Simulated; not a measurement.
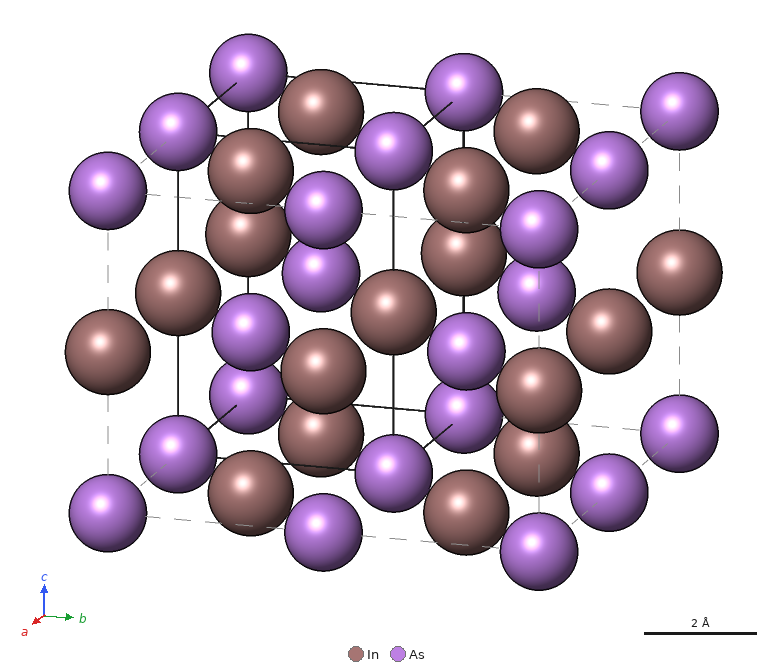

View slightly off an axis, drawn as a spheres-only model. The conventional unit cell (solid box) is repeated to 2×2×1 cells.

Caption:

- It has the composition InAs.
- Space group I4/mmm (No. 139), lattice body-centred tetragonal.
- In the cell are 2 In, 2 As, which makes 2 formula units.
- Each In atom has six As in an octahedral arrangement at about 2.9 to 3.0 Å around it. Each As atom has six In in an octahedral arrangement at about 2.9 to 3.0 Å around it.

The initial geometry was a structure listed in the Materials Project. The cell was then strained or its atoms displaced on purpose. An electronic-structure calculation with the program was run on it.

At this level of theory the cell isn't at rest (stretched, at -5 GPa), so its distances can differ from those at equilibrium, the more so the softer the solid.

Time and hardware: the PBEsol single point behind this (2 atoms in its input) took 21 s on one thread (processor not recorded). The program was a development build.
